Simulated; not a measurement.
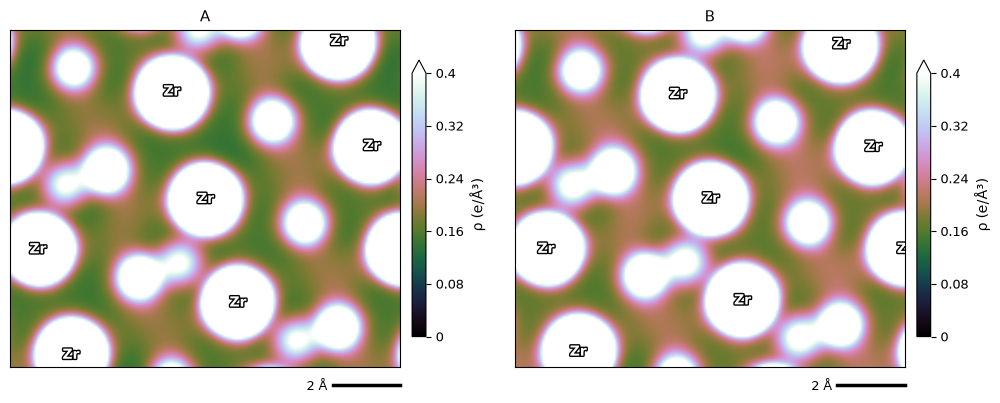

Zr₄O. The valence charge density (pseudo) of two cells that differ in size, on the (101̄) plane of each (indices in the axes of the calculation cell), at one length scale and on one colour scale: A has 19.0 Å³ an atom and B 17.9.

Space group R-3; a cell that goes back to a database of computed crystals (as listed there, or changed since), not necessarily the ambient phase.

Computed with DFT PBEsol, scalar-relativistic, plane waves, PAW.

The larger cell:

```
Zr O
1.0
     5.63729    0.00000    0.00000
    -2.81864    1.62734   10.37934
     2.81864   -4.88203    0.00000
Zr O
12 3
Direct
  0.62208 0.87666 0.29108
  0.12362 0.37599 0.78342
  0.96350 0.87666 0.62208
  0.46895 0.37599 0.12362
  0.29108 0.87666 0.96350
  0.78342 0.37599 0.46895
  0.03650 0.12334 0.37792
  0.53105 0.62401 0.87638
  0.37792 0.12334 0.70892
  0.87638 0.62401 0.21658
  0.70892 0.12334 0.03650
  0.21658 0.62401 0.53105
  0.50000 0.50000 0.50000
  0.24996 0.74989 0.24996
  0.75004 0.25011 0.75004
```

The smaller cell: a = 5.524 Å, b = 10.668 Å, c = 5.524 Å, α = 105.01°, β = 60.00°, γ = 105.01°.

What does the compression do to the bonding and the properties?

Answer. From the larger cell to the smaller, one Zr–Zr contact goes from 3.22 to 3.17 Å, and the density at its midpoint from 0.16 to 0.18 e/Å³; the pressure goes from −3.6 to 4.2 GPa.

Run times: of two timed runs behind this (PBEsol fixed-volume relaxation; inputs of 15 atoms), the shorter took 45 s of wall time and the longer 72 s, on 4 threads of Intel Xeon 6975P-C (Granite Rapids). Launch command: `dft run input.yaml --threads 4 --pin off --max-ram 10240MiB --backend cpu --events-out ev --progress --plain --runs-dir out`. The hosts were shared, and the program was a development build.
